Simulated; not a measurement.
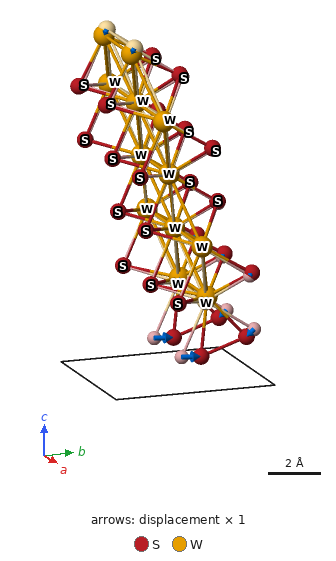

A relaxation of a slab of composition WS₂ (cut from the R3m phase). The starting structure is drawn faded, the final one solid; blue arrows show the displacements, at their true length.

Style: ball-and-stick. Shown: the 2 × 1 repeat of the cell, outlined in the plane, without the vacuum (origin shifted), slightly off an axis.

Case: (0 1 2) slab, atoms relaxed. The slab is the (0 1 2) face of WS2.

Theory: DFT PBEsol, scalar-relativistic, plane waves, PAW. Set-up: plane-wave cutoff 420 eV; k-point mesh 8 × 4 × 1; occupations gaussian; smearing width 0.05 eV; no spin polarisation; dipole correction; atoms relaxed in a fixed cell; force threshold 0.02 eV/Å; at most 60 steps.

### Atoms of which element are displaced furthest, and by how much?

Sulfur: up to 0.80 Å, against 0.25 Å for tungsten.

### Describe the change and its energy.

The energy falls by 2.550 eV per cell of the calculation in 12 accepted moves (16 points after the start). The largest force component goes from 3.4 to 0.019 eV/Å. The line search rejected the trial steps at points 5, 7 of the run, counted from 0. 2 steps only repeated the SCF at the same geometry. The atom that moves furthest relative to the structure's centre is an S atom (0.80 Å within the plane). By element the largest moves are S 0.80 Å, W 0.25 Å. The lattice vectors keep their values. Near-neighbour distances that change, for instance: S–S 3.133 → 1.998 Å, W–W 3.148 → 2.974 Å, S–W 2.399 → 2.233 Å, W–W 3.148 → 3.027 Å. New near contacts form, among them: S–S (3.13 → 2.00 Å). Among the angles between lasting bonds that change: S–W–S 81.5° → 92.0°, W–W–W 60.0° → 63.9°, W–S–W 82.0° → 78.2°.

The PBEsol relaxation behind this (15 atoms in its input) took 7.2 min (wall time) on 2 threads of Intel Xeon 6975P-C (Granite Rapids), with a peak memory of 1.3 GiB. Launch command: `dft run input.yaml --threads 2 --pin off --max-ram 5120MiB --backend cpu --events-out ev --progress --plain --runs-dir out`. The host was shared with other jobs. The program was a development build.
